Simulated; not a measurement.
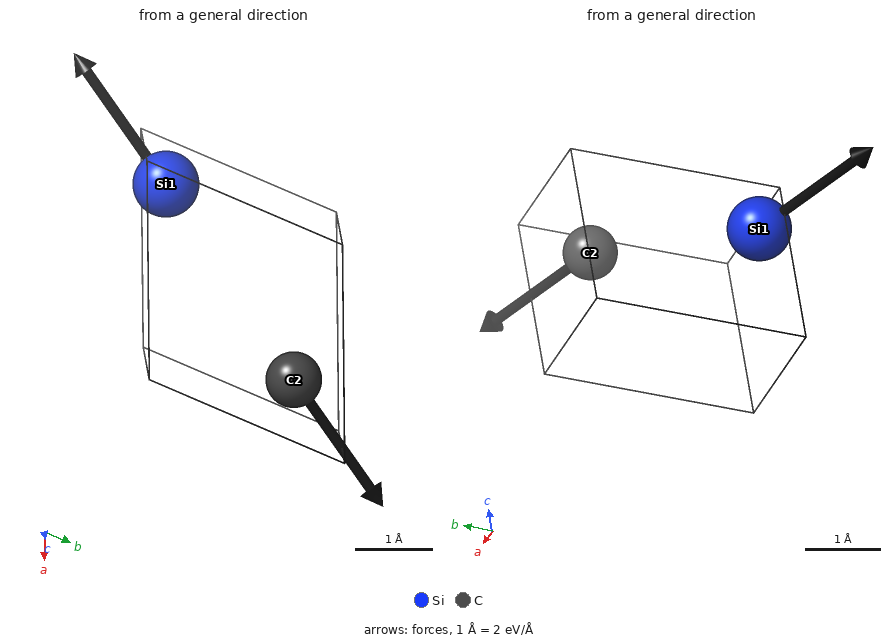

We look at a spheres-only model of the crystal from two general directions. The lines enclose the simulation cell; boundary atoms appear with their images. The arrows are the computed forces on the atoms.

System: SiC. Level of theory and settings: unnamed code, DFT PBE, scalar-relativistic, plane waves, PAW, wavefunction cutoff 420 eV, a 12×12×12 grid in reciprocal space, Gaussian smearing of 0.05 eV, no spin polarisation.

Q: Is the structure at a minimum of the energy?

A: No. The atoms still feel forces of up to about 3.4 eV/Å, far above a usual threshold of 0.01 to 0.03 eV/Å.

Q: Which atom has the biggest force on it?

A: Si1 and C2, about 3.4 eV/Å.

Its origin is a structure as deposited in the Crystallography Open Database. The cell was then strained or its atoms displaced on purpose. The program was used for an electronic-structure calculation on it.

Cost: the PBE single point behind this (2 atoms in its input) needed 6.2 s on one thread (processor not recorded). The program was a development build.
